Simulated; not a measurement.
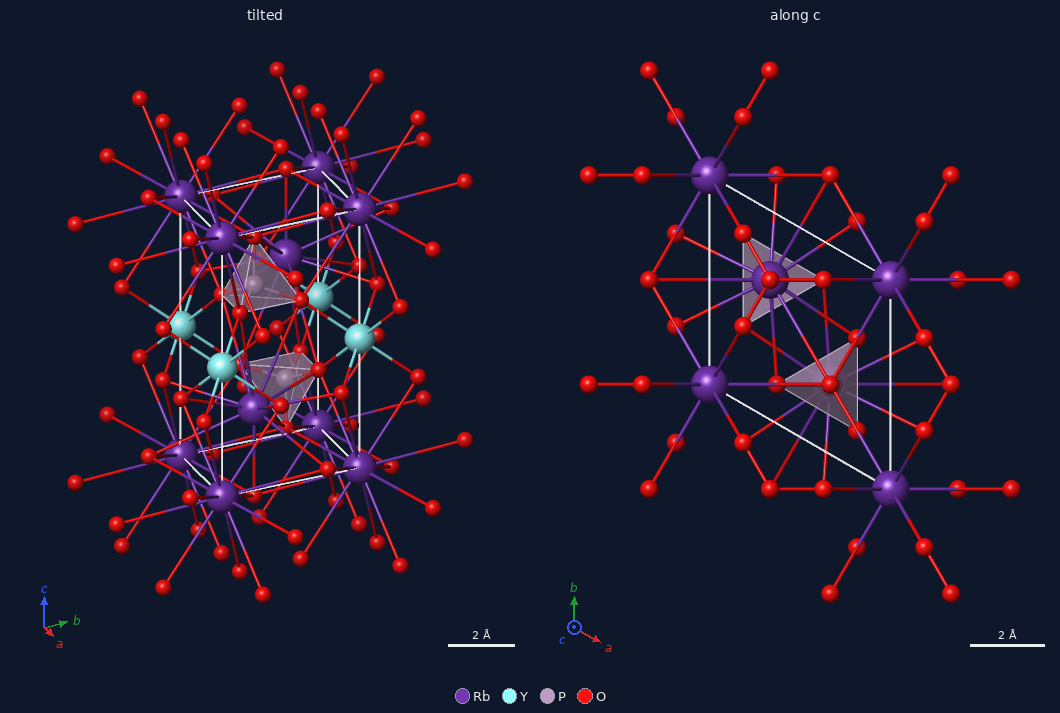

Drawn in the polyhedral manner and seen slightly off an axis and along the c axis. The edges of the conventional unit cell are marked. Some neighbours outside the box are added.

Rb₃YP₂O₈, space group P-3m1 (No. 164), a = 5.701 Å, b = 5.701 Å, c = 8.087 Å, α = 90.00°, β = 90.00°, γ = 120.00°. It goes back to a structure listed in the Materials Project. Earlier steps of the study may have refined or changed the cell and positions. An electronic-structure calculation with the program was run on it.

This one geometry was computed with an electronic-structure code (DFT, plane waves, PAW) at five levels of theory: PBE with spin-orbit coupling, HSE06, PBE0, PBE and r2SCAN. It was relaxed beforehand with r2SCAN.

**Which level gives the highest pressure at this volume, and what does that say about its equilibrium volume?**

Highest: PBE with spin-orbit coupling (3.5 GPa) and PBE (3.5 GPa), which points to the largest equilibrium volume. Lowest, with the smallest volume: HSE06 (0.0 GPa), PBE0 (-0.1 GPa) and r2SCAN (0.0 GPa). Levels within 0.5 GPa of each other can't be told apart.

**How does the band gap change with the level of theory?**

PBE with spin-orbit coupling: a gap of 4.86 eV, indirect; PBE: a gap of 4.87 eV, indirect; r2SCAN: a gap of 5.55 eV, indirect; HSE06: a gap of 6.53 eV, indirect; PBE0: a gap of 7.28 eV, indirect.

**Collect the results in a table.**

| level | cutoff (eV) | k-mesh of the run's cell | gap (eV) | pressure (GPa) |
| --- | --- | --- | --- | --- |
| PBE with spin-orbit coupling | 420 | 6×6×4 | 4.86 | 3.5 |
| HSE06 | 420 | 6×6×2 | 6.53 | 0.0 |
| PBE0 | 420 | 6×6×2 | 7.28 | -0.1 |
| PBE | 420 | 6×6×4 | 4.87 | 3.5 |
| r2SCAN | 500 | 6×6×4 | 5.55 | 0.0 |

Gaps are taken on the k-mesh or band path of each run.

Time and hardware: 5 timed runs behind this (inputs of 14 atoms) took 4.8 to 79 s of wall time each (median 7.8 s), on one NVIDIA H100 GPU, with 2 threads of AMD EPYC 7R13 (Zen 3). For example: r2SCAN single point, 4.8 s; PBE band structure, 5.8 s; HSE06 single point, 77 s; PBE0 single point, 79 s. Each time covers all that its run computed. The hosts were shared, so the times are rough. The program was a development build.
